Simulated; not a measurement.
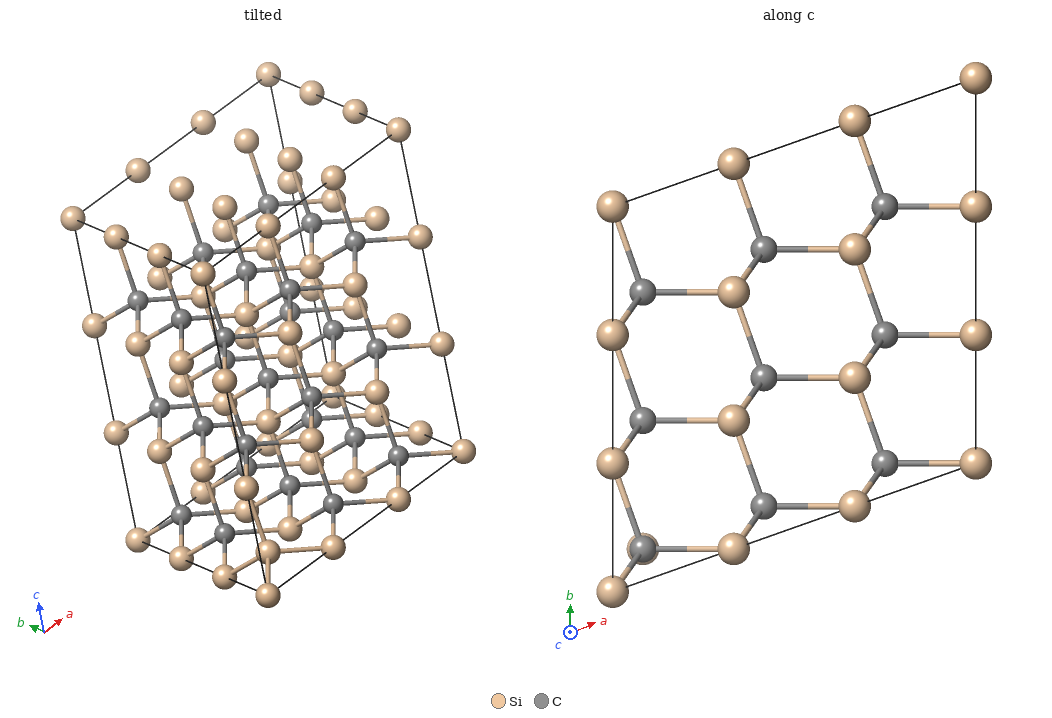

The figure gives a ball-and-stick picture of the atoms, viewed slightly off an axis and along the c axis. The lines enclose the simulation cell; boundary atoms appear with their images.

The composition is Si₁₄C₁₃.

> Give the coordination environment of C.

Each C has four Si in a tetrahedral arrangement.

> Does the bonding give isolated units, chains, sheets or a framework?

The bonds build a three-dimensional framework.

Starting structure: a structure as deposited in the Crystallography Open Database, repeated into a supercell with a point defect put in. Earlier steps of the study may have refined or changed the cell and positions. The program was used for an electronic-structure calculation on it.

At this level of theory the cell isn't at rest (compressed, at 12 GPa and force components up to 6.1 eV/Å), so its distances can differ from those at equilibrium, the more so the softer the solid.

Run time: the run behind this (54 atoms in its input) took 30 s on one thread of Intel Xeon 6975P-C (Granite Rapids). Command: `dft run input.yaml --threads 1 --pin off --max-ram 3072MiB --backend cpu --events-out ev --progress --plain --runs-dir out`. The host was shared, and the program was a development build.
